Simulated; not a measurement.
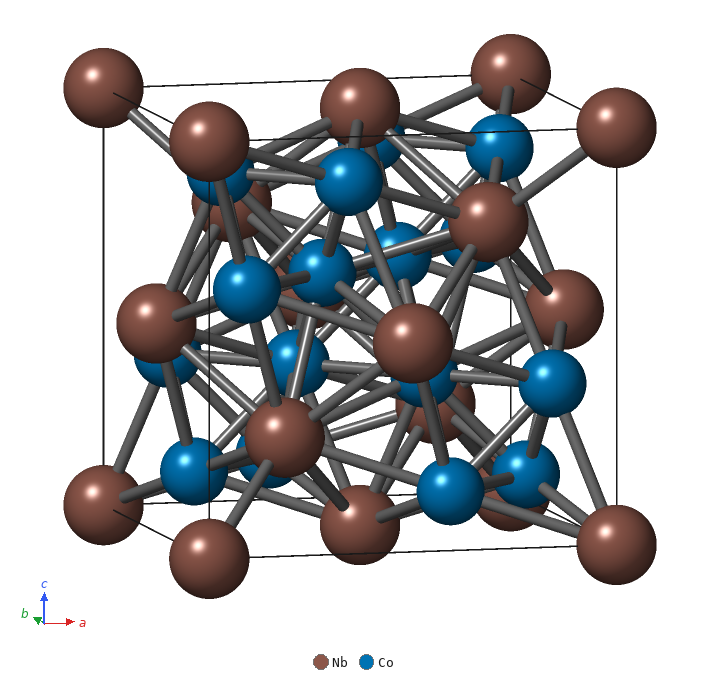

The image is a ball-and-stick drawing of a crystal, viewed slightly off an axis. Lines trace the edges of the conventional unit cell.

Lattice: a = 6.774 Å, b = 6.774 Å, c = 6.774 Å, α = 90.00°, β = 90.00°, γ = 90.00°.

The composition is NbCo₂.

**Give the crystal system and centring.**

Face-centred cubic.

**Space group?**

Fd-3m (No. 227), with Nb on 8a and Co on 16d.

**Identify the structure type.**

Cubic Laves phase (C15, MgCu₂ type).

**Describe the bonded network.**

The bonds build a three-dimensional framework.

Its origin is a structure as deposited in the Crystallography Open Database. Earlier steps of the study may have refined or changed the cell and positions. It went into a calculation with the program.

At this level of theory the cell isn't at rest (stretched, at -4 GPa), so its distances can differ from those at equilibrium, the more so the softer the solid.

Run time: a run of the PBE single point behind this (6 atoms in its input) took 48 s of wall time on one thread of Arm Neoverse V2, with a peak memory of 0.6 GiB. The host was shared with other jobs. The program was a development build.
